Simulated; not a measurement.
## Single-point calculation, with input and output: SnS (part 1 of 2)

- system: SnS (slab, 20 atoms in the cell)
- method: DFT LDA, scalar-relativistic, plane waves, PAW, no spin polarisation

The structure derives from an entry of the Crystallography Open Database. Figures and captions count atoms from 1; the log counts them from 0 in places.

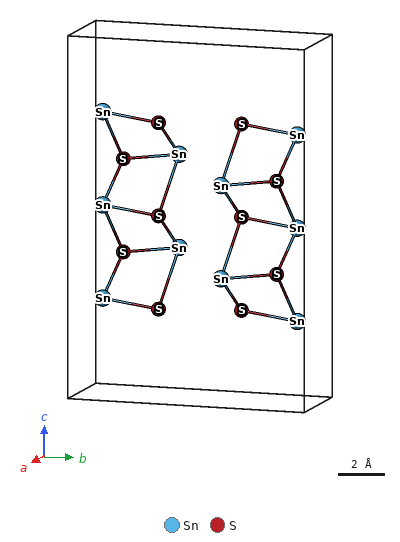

**Figure 1.** The structure as given in the input (ball-and-stick view of the cell of the calculation, with the vacuum cut short, seen slightly off an axis).

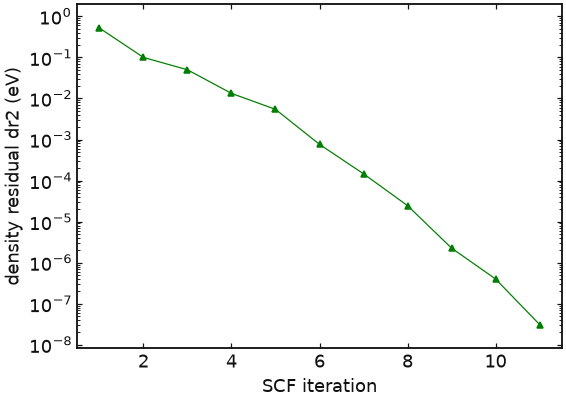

**Figure 2.** Convergence of the self-consistent field: density residual dr2 against the SCF iteration. The residual falls at every step.

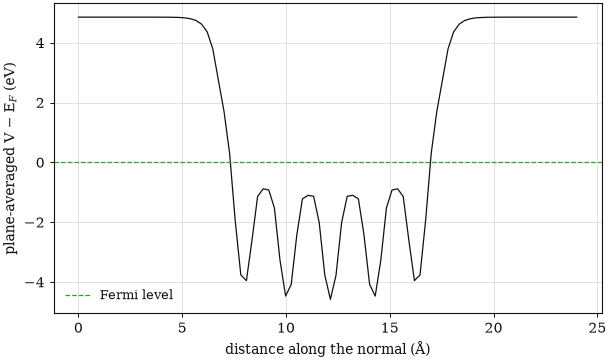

**Figure 3.** Plane average of the electrostatic potential energy of an electron across the cell, from the Fermi level. The vacuum level lies 4.86 eV above the Fermi level.

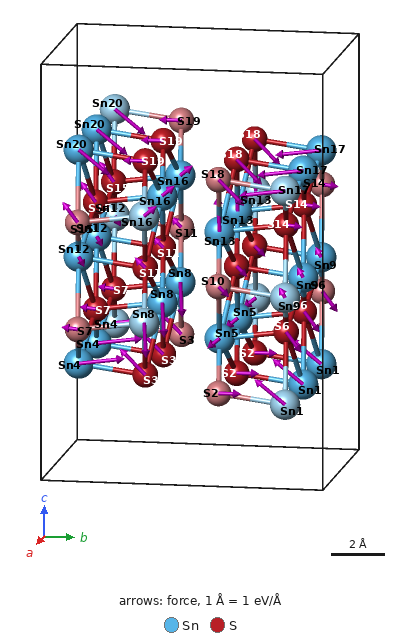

**Figure 4.** Forces on the atoms as pink arrows (ball-and-stick view of the 2 × 1 repeat of the cell, with the vacuum cut short, seen slightly off an axis; neighbours outside the cell are drawn fainter; atoms are numbered from 1 in the order of the input). The largest act on Sn4, Sn17 (1.82 eV/Å); Sn1, Sn20 (1.53 eV/Å); S3, S18 (1.41 eV/Å); Sn8, Sn13 (1.39 eV/Å), among others. The geometry is not a stationary point of this energy.

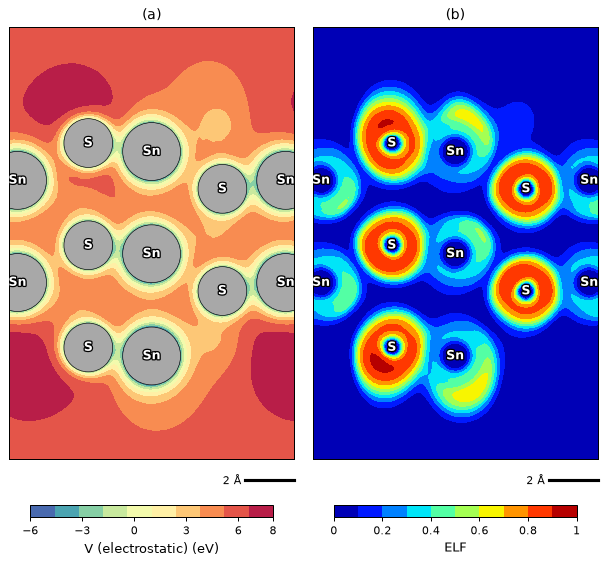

**Figure 5.** (a) electrostatic potential energy of an electron; (b) ELF on the (100) plane of the calculation cell, a cut from vacuum to vacuum. Grey discs, where drawn, cover atomic cores. Sn–S (2.61 Å): the ELF is about 0.50 at the midpoint; a polar contact without a shared pair, in a metal. In a PAW calculation such maps are meaningful between the atoms, not at the nuclei.

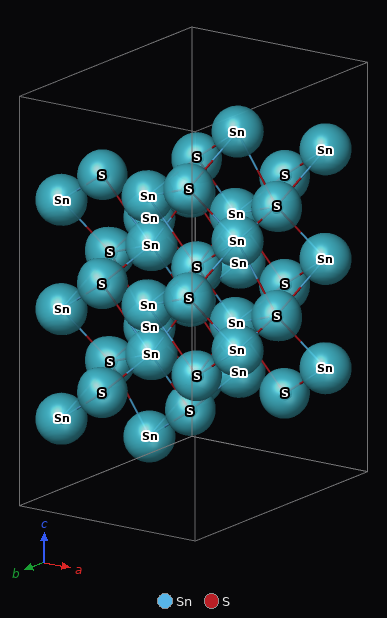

**Figure 6.** Isosurface of the valence pseudo-density at 0.6 e/Å³ (cyan), seen at an oblique angle. Sticks mark near contacts. At this value the density breaks into separate islands; it holds about 65 % of the electrons treated as valence (semicore included). It is pinched off along the Sn–S (2.61 Å) and Sn–S (2.65 Å) contacts. On the grid the lowest density along these lines, outside the cores, is 0.39 e/Å³ (Sn–S, 2.61 Å) and 0.36 e/Å³ (Sn–S, 2.65 Å).

These pictures come from the run below.

Input file
```yaml
crystal:
  lattice:
    - [3.9538335277, 0.0, 0.0]
    - [0.0, 10.9763776513, 0.0]
    - [0.0, 0.0, 24.2794596779]
  atoms:
    - { symbol: Sn, position: [0.25, 0.8821520589, 0.3089030851] }
    - { symbol: S, position: [0.25, 0.6460421045, 0.3231924493] }
    - { symbol: S, position: [0.75, 0.3539578955, 0.3321944652] }
    - { symbol: Sn, position: [0.75, 0.1178479411, 0.3464838293] }
    - { symbol: Sn, position: [0.75, 0.6178479411, 0.3950563565] }
    - { symbol: S, position: [0.75, 0.8539578955, 0.4093457207] }
    - { symbol: S, position: [0.25, 0.1460421045, 0.4183477366] }
    - { symbol: Sn, position: [0.25, 0.3821520589, 0.4326371007] }
    - { symbol: Sn, position: [0.25, 0.8821520589, 0.4812096279] }
    - { symbol: S, position: [0.25, 0.6460421045, 0.4954989921] }
    - { symbol: S, position: [0.75, 0.3539578955, 0.5045010079] }
    - { symbol: Sn, position: [0.75, 0.1178479411, 0.5187903721] }
    - { symbol: Sn, position: [0.75, 0.6178479411, 0.5673628993] }
    - { symbol: S, position: [0.75, 0.8539578955, 0.5816522634] }
    - { symbol: S, position: [0.25, 0.1460421045, 0.5906542793] }
    - { symbol: Sn, position: [0.25, 0.3821520589, 0.6049436435] }
    - { symbol: Sn, position: [0.25, 0.8821520589, 0.6535161707] }
    - { symbol: S, position: [0.25, 0.6460421045, 0.6678055348] }
    - { symbol: S, position: [0.75, 0.3539578955, 0.6768075507] }
    - { symbol: Sn, position: [0.75, 0.1178479411, 0.6910969149] }
basis:
  ecutwfc: 420
kpoints:
  mp_grid: { grid: [7, 3, 1] }
hamiltonian:
  xc: lda
scf:
  occupations: { method: gaussian, width: 0.05 }
output:
  forces: true
  stress: true
  eigenvalues: true
  write_density: true
  write_potential: true
  elf: true
  volumetric_format: npy
efield:
  axis: 3
  dipole_correction: true
```

Command:
```bash
dft run input.yaml --threads 2 --pin off --max-ram 5120MiB --backend cpu --events-out ev --progress --plain --runs-dir out
```

What the program printed
```
Engine: dft, x86_64-unknown-linux-gnu
Pseudopotentials: kind: paw
Pseudopotential: Sn, paw, valence charge 14, recommended cutoff 420 eV (normal), Sn.paw
Pseudopotential: S, paw, valence charge 6, recommended cutoff 420 eV (normal), S.paw
Functional definition: SPW92
  exchange = slater_x
  correlation = pw_c
Crystal: 20 atoms, lattice volume = 1053.699 Å³
Basis set: ecut = 420 eV, 20661 PW (Γ)
Bands: 120, of which v1, the nominal top of the filled ones, is band 100 counted from 1 (99 counted from 0)
Symmetry: 2 space group operations
k-points: 8 of 21 (time reversal used)
Non-local potential: Sn, projectors of the file, l = 0: 2, l = 1: 2, l = 2: 2, l = 3: 2
Non-local potential: S, projectors of the file, l = 0: 2, l = 1: 2, l = 2: 2
PAW form: soft (Blöchl's): semilocal exchange-correlation on the pseudo side does not see the compensation charge
PAW frozen core: Sn, regenerated for the run's functional, and the local potential with it (the file was generated under x = pbe(κ = 0.804, μ = 0.2195149727645171), c = pbe(β = 0.06672455060314922))
PAW frozen core: S, regenerated for the run's functional, and the local potential with it (the file was generated under x = pbe(κ = 0.804, μ = 0.2195149727645171), c = pbe(β = 0.06672455060314922))
PAW one-centre angular grid: Sn, 590 points (default); XC on 64 Gauss nodes
PAW one-centre angular grid: S, 110 points (default); XC on 64 Gauss nodes
Initial density: superposition of atomic densities (neutral atoms: chi_scale 0, normalization atom), corrected by the library's trained network
Initial wavefunctions: pseudopotential atomic-orbital guess
Functional: x = slater, c = lda
```

Timing: the LDA single point behind this (20 atoms in its input) took 93 s (wall time) on 2 threads of Intel Xeon at 2.7 GHz, with a peak memory of 1.9 GiB. The host was shared, so the time is rough. The program was a development build.
